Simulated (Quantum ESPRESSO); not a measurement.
## Relaxation of cell and atoms of SnS2 (part 1 of 2)

SnS2 (P-3m1, 3 atoms in the cell), computed with Kohn-Sham DFT of a periodic cell, optB88-vdW, SSSP 1.3 efficiency PBE, no spin polarisation (Quantum ESPRESSO 7.5).

The structure was built on a prototype by a generator; it need not be a known phase.

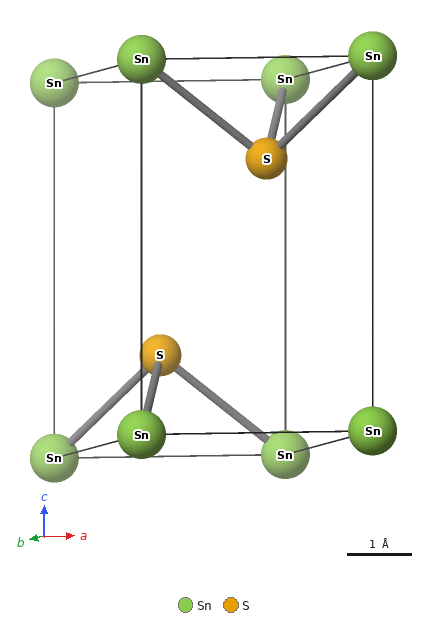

Figure 1. The input geometry (ball-and-stick view of the cell of the calculation, seen at an oblique angle). An atom can appear more than once, as a periodic image. Near neighbours in the periodic cell (some may lie outside the picture): Sn has 6 S at 2.57 Å; S has 3 Sn at 2.57 Å.

**The input**
```
&CONTROL
  calculation = 'vc-relax'
  prefix = 'pwscf'
  outdir = './tmp'
  pseudo_dir = './pseudo'
  tprnfor = .true.
  tstress = .true.
  disk_io = 'low'
  nstep = 40
  forc_conv_thr = 0.0004
  etot_conv_thr = 1d-05
/
&SYSTEM
  ibrav = 0
  nat = 3
  ntyp = 2
  ecutwfc = 60
  ecutrho = 480
  nbnd = 20
  input_dft = 'vdw-df-obk8'
  occupations = 'smearing'
  smearing = 'fd'
  degauss = 0.00367493
/
&ELECTRONS
  conv_thr = 6d-10
  electron_maxstep = 120
  mixing_beta = 0.5
/
&IONS
  ion_dynamics = 'bfgs'
/
&CELL
  cell_dynamics = 'bfgs'
  press = 0
  press_conv_thr = 0.3
/
ATOMIC_SPECIES
Sn   118.7100 Sn_pbe_v1.uspp.F.UPF
S     32.0600 s_pbe_v1.4.uspp.F.UPF
CELL_PARAMETERS angstrom
   3.6480000000    0.0000000000    0.0000000000
  -1.8240000000    3.1592606730    0.0000000000
   0.0000000000    0.0000000000    5.8990000000
ATOMIC_POSITIONS crystal
Sn     0.0000000000    0.0000000000    0.0000000000
S      0.3333333333    0.6666666667    0.2500000000
S      0.6666666667    0.3333333333    0.7500000000
K_POINTS automatic
8 8 5 0 0 0
```

Hardware: 1 thread of Intel Xeon (Granite Rapids), 128 GiB of memory available, shared host.

Run as:
```bash
OMP_NUM_THREADS=1 pw.x -in pw.in > pw.out
```

**What the program printed**
```
This program is part of the open-source Quantum ESPRESSO suite
     for quantum simulation of materials; please cite
         "P. Giannozzi et al., J. Phys.:Condens. Matter 21 395502 (2009);
         "P. Giannozzi et al., J. Phys.:Condens. Matter 29 465901 (2017);
         "P. Giannozzi et al., J. Chem. Phys. 152 154105 (2020);
          URL
     in publications or presentations arising from this work. More details at

     IMPORTANT: XC functional enforced from input :
     Exchange-correlation= VDW-DF-OBK8
                           (   1   4  23   0   1   0   0)
     Any further DFT definition will be discarded
     Please, verify this is what you really want

     Message from routine setup:
     using ibrav=0 with symmetry is DISCOURAGED, use correct ibrav instead

     G-vector sticks info
     --------------------
     sticks:   dense  smooth     PW     G-vecs:    dense   smooth      PW
     Sum        1573     769    235                81425    28735    4547

     Using Slab Decomposition

     bravais-lattice index     =            0
     lattice parameter (alat)  =       6.8937  a.u.
     unit-cell volume          =     458.7914 (a.u.)^3
     number of atoms/cell      =            3
     number of atomic types    =            2
     number of electrons       =        26.00
     number of Kohn-Sham states=           20
     kinetic-energy cutoff     =      60.0000  Ry
     charge density cutoff     =     480.0000  Ry
     scf convergence threshold =      6.0E-10
     mixing beta               =       0.5000
     number of iterations used =            8  plain     mixing
     energy convergence thresh.=      1.0E-05
     force convergence thresh. =      4.0E-04
     press convergence thresh. =      3.0E-01
     Exchange-correlation= VDW-DF-OBK8
                           (   1   4  23   0   1   0   0)
     nstep                     =           40

     celldm(1)=   6.893721  celldm(2)=   0.000000  celldm(3)=   0.000000
     celldm(4)=   0.000000  celldm(5)=   0.000000  celldm(6)=   0.000000

     crystal axes: (cart. coord. in units of alat)
               a(1) = (   1.000000   0.000000   0.000000 )
               a(2) = (  -0.500000   0.866025   0.000000 )
               a(3) = (   0.000000   0.000000   1.617050 )

     reciprocal axes: (cart. coord. in units 2 pi/alat)
               b(1) = (  1.000000  0.577350 -0.000000 )
               b(2) = (  0.000000  1.154701  0.000000 )
               b(3) = (  0.000000 -0.000000  0.618410 )

     PseudoPot. # 1 for Sn read from file:
     Sn_pbe_v1.uspp.F.UPF
     Pseudo is Ultrasoft + core correction, Zval = 14.0
     Generated by new atomic code, or converted to UPF format
     Using radial grid of  891 points,  6 beta functions with:
                l(1) =   0
                l(2) =   0
                l(3) =   1
                l(4) =   1
                l(5) =   2
                l(6) =   2
     Q(r) pseudized with  6 coefficients,  rinner =    1.200   1.200   1.200
                                                       1.200   1.200

     PseudoPot. # 2 for S  read from file:
     s_pbe_v1.4.uspp.F.UPF
     Pseudo is Ultrasoft + core correction, Zval =  6.0
     Generated by new atomic code, or converted to UPF format
     Using radial grid of  907 points,  6 beta functions with:
                l(1) =   0
                l(2) =   0
                l(3) =   1
                l(4) =   1
                l(5) =   2
                l(6) =   2
     Q(r) pseudized with  8 coefficients,  rinner =    1.300   1.300   1.300
                                                       1.300   1.300

     atomic species   valence    mass     pseudopotential
     Sn               14.00   118.71000     Sn( 1.00)
     S                 6.00    32.06000     S ( 1.00)

     12 Sym. Ops., with inversion, found

   Cartesian axes

     site n.     atom                  positions (alat units)
         1        Sn     tau(   1) = (   0.0000000   0.0000000   0.0000000  )
         2        S      tau(   2) = (  -0.0000000   0.5773503   0.4042626  )
         3        S      tau(   3) = (   0.5000000   0.2886751   1.2127878  )

     number of k points=    40  Fermi-Dirac smearing, width (Ry)=  0.0037
                       cart. coord. in units 2pi/alat
        k(    1) = (   0.0000000   0.0000000   0.0000000), wk =   0.0062500
        k(    2) = (   0.0000000   0.0000000   0.1236820), wk =   0.0125000
        k(    3) = (   0.0000000   0.0000000   0.2473640), wk =   0.0125000
        k(    4) = (   0.0000000   0.1443376   0.0000000), wk =   0.0375000
        k(    5) = (   0.0000000   0.1443376   0.1236820), wk =   0.0375000
        k(    6) = (   0.0000000   0.1443376   0.2473640), wk =   0.0375000
        k(    7) = (   0.0000000   0.2886751   0.0000000), wk =   0.0375000
        k(    8) = (   0.0000000   0.2886751   0.1236820), wk =   0.0375000
        k(    9) = (   0.0000000   0.2886751   0.2473640), wk =   0.0375000
        k(   10) = (   0.0000000   0.4330127   0.0000000), wk =   0.0375000
        k(   11) = (   0.0000000   0.4330127   0.1236820), wk =   0.0375000
        k(   12) = (   0.0000000   0.4330127   0.2473640), wk =   0.0375000
        k(   13) = (   0.0000000  -0.5773503   0.0000000), wk =   0.0187500
        k(   14) = (   0.0000000  -0.5773503   0.1236820), wk =   0.0375000
        k(   15) = (   0.0000000  -0.5773503   0.2473640), wk =   0.0375000
        k(   16) = (   0.1250000   0.2165064   0.0000000), wk =   0.0375000
        k(   17) = (   0.1250000   0.2165064   0.1236820), wk =   0.0750000
        k(   18) = (   0.1250000   0.2165064   0.2473640), wk =   0.0750000
        k(   19) = (   0.1250000   0.3608439   0.0000000), wk =   0.0750000
        k(   20) = (   0.1250000   0.3608439   0.1236820), wk =   0.0750000
        k(   21) = (   0.1250000   0.3608439   0.2473640), wk =   0.0750000
        k(   22) = (   0.1250000   0.5051815   0.0000000), wk =   0.0750000
        k(   23) = (   0.1250000   0.5051815   0.1236820), wk =   0.0750000
        k(   24) = (   0.1250000   0.5051815   0.2473640), wk =   0.0750000
        k(   25) = (   0.2500000   0.4330127   0.0000000), wk =   0.0375000
        k(   26) = (   0.2500000   0.4330127   0.1236820), wk =   0.0750000
        k(   27) = (   0.2500000   0.4330127   0.2473640), wk =   0.0750000
        k(   28) = (   0.2500000   0.5773503   0.0000000), wk =   0.0375000
        k(   29) = (   0.2500000   0.5773503   0.1236820), wk =   0.0750000
        k(   30) = (   0.2500000   0.5773503   0.2473640), wk =   0.0750000
        k(   31) = (   0.0000000   0.1443376  -0.1236820), wk =   0.0375000
        k(   32) = (   0.0000000   0.1443376  -0.2473640), wk =   0.0375000
        k(   33) = (   0.0000000   0.2886751  -0.1236820), wk =   0.0375000
        k(   34) = (   0.0000000   0.2886751  -0.2473640), wk =   0.0375000
        k(   35) = (   0.0000000   0.4330127  -0.1236820), wk =   0.0375000
        k(   36) = (   0.0000000   0.4330127  -0.2473640), wk =   0.0375000
        k(   37) = (  -0.1250000   0.3608439  -0.1236820), wk =   0.0750000
        k(   38) = (  -0.1250000   0.3608439  -0.2473640), wk =   0.0750000
        k(   39) = (  -0.1250000   0.5051815  -0.1236820), wk =   0.0750000
        k(   40) = (  -0.1250000   0.5051815  -0.2473640), wk =   0.0750000

     Dense  grid:    81425 G-vectors     FFT dimensions: (  50,  50,  80)

     Smooth grid:    28735 G-vectors     FFT dimensions: (  36,  36,  60)

     Initial potential from superposition of free atoms

     starting charge      24.9999, renormalised to      26.0000

     %%%%%%%%%%%%%%%%%%%%%%%%%%%%%%%%%%%%%%%%%%%%%%%%%%%%%%%%%%%%%%%%%%%%%%%%
     %                                                                      %
     % You are using vdW-DF, which was implemented by the Thonhauser group. %
     % Please cite the following two papers that made this development      %
     % possible and the two reviews that describe the various versions:     %
     %                                                                      %
     %   T. Thonhauser et al., PRL 115, 136402 (2015).                      %
     %   T. Thonhauser et al., PRB 76, 125112 (2007).                       %
     %   K. Berland et al., Rep. Prog. Phys. 78, 066501 (2015).             %
     %   D.C. Langreth et al., J. Phys.: Condens. Matter 21, 084203 (2009). %
     %                                                                      %
     % If you are calculating stress with vdW-DF, please also cite:         %
     %                                                                      %
     %   R. Sabatini et al., J. Phys.: Condens. Matter 24, 424209 (2012).   %
     %                                                                      %
     %%%%%%%%%%%%%%%%%%%%%%%%%%%%%%%%%%%%%%%%%%%%%%%%%%%%%%%%%%%%%%%%%%%%%%%%

     %%%%%%%%%%%%%%%%%%%%%%%%%%%%%%%%%%%%%%%%%%%%%%%%%%%%%%%%%%%%%%%%%%%%%%%%
     %                                                                      %
     %  vdW-DF NEWS:                                                        %
     %                                                                      %
     %  * vdW-DF3 is now available. DOI: 10.1021/acs.jctc.0c00471           %
     %    use with input_dft = 'vdW-DF3-opt1' or 'vdW-DF3-opt2'             %
     %                                                                      %
     %  * Unscreened and range-separated hybrid vdW-DF-cx functionals       %
     %    DOI: 10.1063/1.4986522 and 10.1088/1361-648X/ac2ad2               %
     %    use with input_dft = 'vdW-DF-cx0'    and 'vdW-DF-ahcx'            %
     %  * Unscreened and range-separated hybrid vdW-DF2-b86r functionals    %
     %    DOI: 10.1063/1.4986522 and DOI: 10.1103/PhysRevX.12.041003        %
     %    use with input_dft = 'vdW-DF2-br0' and 'vdW-DF2-ahbr'             %
     %                                                                      %
     %%%%%%%%%%%%%%%%%%%%%%%%%%%%%%%%%%%%%%%%%%%%%%%%%%%%%%%%%%%%%%%%%%%%%%%%

     Starting wfcs are   17 randomized atomic wfcs +    3 random wfcs

     Self-consistent Calculation

     iteration #  1     ecut=    60.00 Ry     beta= 0.50
     Davidson diagonalization with overlap
     ethr =  1.00E-02,  avg # of iterations =  7.2

     total energy              =    -212.01935215 Ry
     estimated scf accuracy    <       0.57274953 Ry

     iteration #  2     ecut=    60.00 Ry     beta= 0.50
     Davidson diagonalization with overlap
     ethr =  2.20E-03,  avg # of iterations =  2.0

     total energy              =    -212.16068806 Ry
     estimated scf accuracy    <       0.10683631 Ry

     iteration #  3     ecut=    60.00 Ry     beta= 0.50
     Davidson diagonalization with overlap
     ethr =  4.11E-04,  avg # of iterations =  2.9

     total energy              =    -212.18609489 Ry
     estimated scf accuracy    <       0.00947583 Ry

     iteration #  4     ecut=    60.00 Ry     beta= 0.50
     Davidson diagonalization with overlap
     ethr =  3.64E-05,  avg # of iterations =  4.2

     total energy              =    -212.18754705 Ry
     estimated scf accuracy    <       0.00083541 Ry

     iteration #  5     ecut=    60.00 Ry     beta= 0.50
     Davidson diagonalization with overlap
     ethr =  3.21E-06,  avg # of iterations =  4.5

     total energy              =    -212.18762786 Ry
     estimated scf accuracy    <       0.00005769 Ry

     iteration #  6     ecut=    60.00 Ry     beta= 0.50
     Davidson diagonalization with overlap
     ethr =  2.22E-07,  avg # of iterations =  3.2

     total energy              =    -212.18764763 Ry
     estimated scf accuracy    <       0.00000573 Ry

     iteration #  7     ecut=    60.00 Ry     beta= 0.50
     Davidson diagonalization with overlap
     ethr =  2.20E-08,  avg # of iterations =  3.7

     total energy              =    -212.18764973 Ry
     estimated scf accuracy    <       0.00000009 Ry

     iteration #  8     ecut=    60.00 Ry     beta= 0.50
     Davidson diagonalization with overlap
     ethr =  3.55E-10,  avg # of iterations =  4.4

     total energy              =    -212.18764981 Ry
     estimated scf accuracy    <       0.00000008 Ry

     iteration #  9     ecut=    60.00 Ry     beta= 0.50
     Davidson diagonalization with overlap
     ethr =  3.12E-10,  avg # of iterations =  2.0

     total energy              =    -212.18764981 Ry
     estimated scf accuracy    <          8.4E-09 Ry

     iteration # 10     ecut=    60.00 Ry     beta= 0.50
     Davidson diagonalization with overlap
     ethr =  3.24E-11,  avg # of iterations =  2.3

     total energy              =    -212.18764982 Ry
     estimated scf accuracy    <          7.3E-10 Ry

[... 53 further cycles ...]
     iteration #  3     ecut=    60.00 Ry     beta= 0.50
     Davidson diagonalization with overlap
     ethr =  3.91E-04,  avg # of iterations =  2.0

     total energy              =    -212.18852488 Ry
     estimated scf accuracy    <       0.01004457 Ry

     iteration #  4     ecut=    60.00 Ry     beta= 0.50
     Davidson diagonalization with overlap
     ethr =  3.86E-05,  avg # of iterations =  1.7

     total energy              =    -212.19003947 Ry
     estimated scf accuracy    <       0.00085133 Ry

     iteration #  5     ecut=    60.00 Ry     beta= 0.50
     Davidson diagonalization with overlap
     ethr =  3.27E-06,  avg # of iterations =  4.6

     total energy              =    -212.19009966 Ry
     estimated scf accuracy    <       0.00007197 Ry

     iteration #  6     ecut=    60.00 Ry     beta= 0.50
     Davidson diagonalization with overlap
     ethr =  2.77E-07,  avg # of iterations =  2.0

     total energy              =    -212.19011805 Ry
     estimated scf accuracy    <       0.00000490 Ry

     iteration #  7     ecut=    60.00 Ry     beta= 0.50
     Davidson diagonalization with overlap
     ethr =  1.88E-08,  avg # of iterations =  3.6

     total energy              =    -212.19011981 Ry
     estimated scf accuracy    <       0.00000019 Ry

     iteration #  8     ecut=    60.00 Ry     beta= 0.50
     Davidson diagonalization with overlap
     ethr =  7.42E-10,  avg # of iterations =  4.0

     total energy              =    -212.19011989 Ry
     estimated scf accuracy    <       0.00000002 Ry

     iteration #  9     ecut=    60.00 Ry     beta= 0.50
     Davidson diagonalization with overlap
     ethr =  7.03E-11,  avg # of iterations =  2.5

     total energy              =    -212.19011989 Ry
     estimated scf accuracy    <          1.1E-09 Ry

     iteration # 10     ecut=    60.00 Ry     beta= 0.50
     Davidson diagonalization with overlap
     ethr =  4.35E-12,  avg # of iterations =  2.8

     total energy              =    -212.19011989 Ry
     estimated scf accuracy    <          7.7E-11 Ry

     iteration # 11     ecut=    60.00 Ry     beta= 0.50
     Davidson diagonalization with overlap
     ethr =  2.96E-13,  avg # of iterations =  3.2
```

The optB88-vdW cell relaxation behind this (3 atoms in its input) took 6.6 min on one thread of Intel Xeon 6975P-C (Granite Rapids). The machine was shared with other jobs, which can slow a run.
